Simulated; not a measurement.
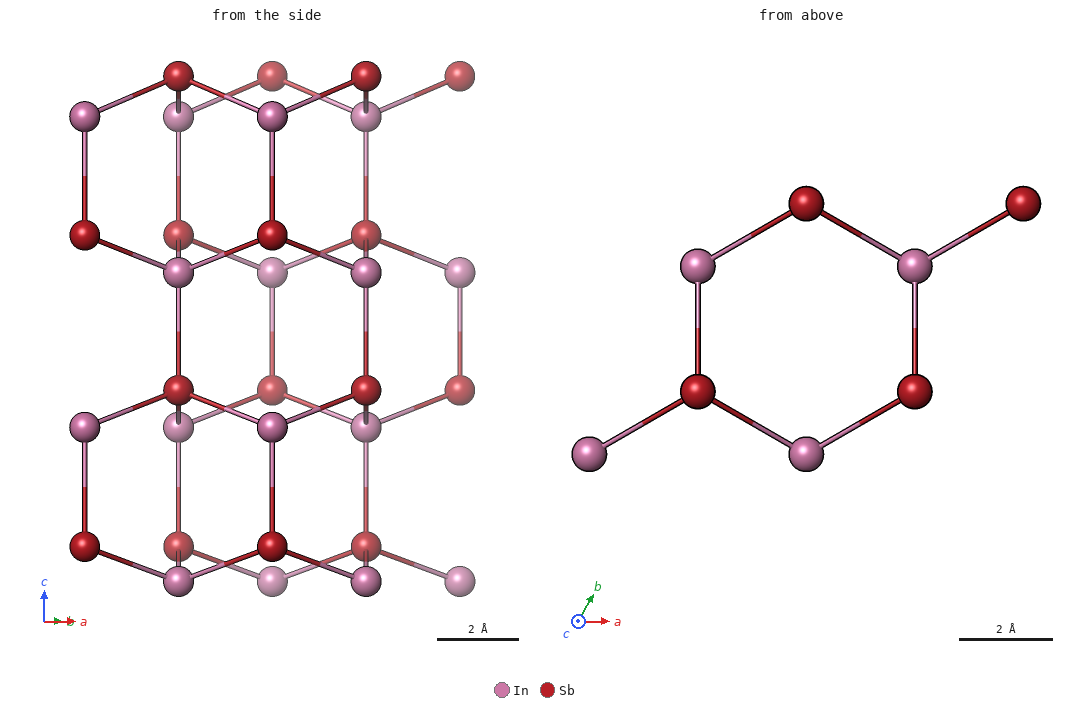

A ball-and-stick picture of a periodic slab, seen from the side and from above. The surface normal points up in side views; the vacuum is left out. 2×2 cells are drawn in the plane, with atoms at the edges repeated.

The cell holds 4 In, 4 Sb. The slab was cut from bulk InSb (Cmc2_1).

How is each face terminated?

The top face ends in Sb, the bottom face in In. The faces differ, so the slab can carry a dipole.

How thick is it?

About 13 Å from the lowest to the highest atom.

Go down through the slab and list the planes.

Eight planes: Sb / In / Sb / In / Sb / In / Sb / In.

What is the orientation of the surface?

(0 0 1).

Results below were computed with DFT PBE, scalar-relativistic, plane waves, PAW; the settings were a basis cut at 420 eV, the zone sampled with 9×9×1 points, Gaussian smearing of 0.1 eV, no spin polarisation.

Estimate the work function for the two faces.

5.34 eV at the top and 3.48 eV at the bottom.

The structure was taken from a structure based on an entry of the Materials Project, from which, or from its relaxed cell, a slab was cut. The atoms were relaxed in a fixed cell with DFT PBE, scalar-relativistic, plane waves, PAW.

The PBE relaxation behind this (8 atoms in its input) took 8.8 min of wall time on one thread of Intel Xeon at 2.7 GHz, with a peak memory of 1 GiB. Launch command: `dft run input.yaml --threads 1 --pin off --max-ram 2560MiB --backend cpu --events-out ev --progress --plain --runs-dir out`. The host was shared, and the program was a development build.
